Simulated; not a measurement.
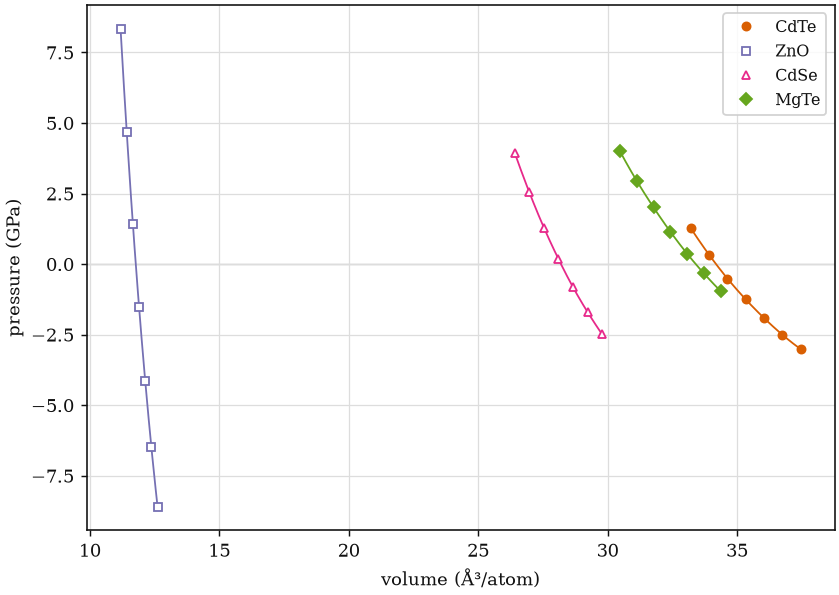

The plot gives the computed pressure against volume, with one curve for each compound, for CdSe, CdTe, MgTe and ZnO (all in space group P6_3mc (No. 186)).

How it was computed, with an electronic-structure code: all-electron LAPW DFT, no spin polarisation; energies at scaled volumes of the given cell, shape and fractions fixed, counted from the fit's minimum, third-order Birch-Murnaghan fit. Level: PBEsol.

| setting | value |
| --- | --- |
| occupations | Fermi–Dirac |
| smearing width | 0.05 eV |
| potentials | all electron LAPW, scalar relativistic |

Settings that differ: CdTe: k mesh 7×7×4; ZnO: k mesh 9×9×5; CdSe: k mesh 7×7×4; MgTe: k mesh 7×7×4.

Question: Order the curves by fitted equilibrium volume, smallest first.

Answer: ZnO 11.772, CdSe 28.197, MgTe 33.401, CdTe 34.184 Å³/atom.

Question: Order the curves by fitted bulk modulus, smallest first.

Answer: MgTe 36.1, CdTe 41.1, CdSe 51.7, ZnO 145.3 GPa.

Question: For CdTe: how does the pressure vary with volume?

Answer: It falls from 1.27 GPa at volume 33.21 Å³/atom to −3.01 GPa at 37.45 Å³/atom, and changes sign near 34.20 Å³/atom.

Question: For ZnO: read off the course of the pressure.

Answer: It falls from 8.33 GPa at volume 11.19 Å³/atom to −8.59 GPa at 12.61 Å³/atom, and changes sign near 11.78 Å³/atom.

Limits of the calculation: shape and atomic fractions are frozen while scaling, which makes layered, chain and framework solids too stiff.

Cost: 4 timed runs behind this (PBEsol equation of state; inputs of 4 atoms) took 95 s to 4.3 min of wall time each, on 2 threads of various AMD EPYC, Arm Neoverse and Intel Xeon processors. The hosts were shared, and the program was a development build.
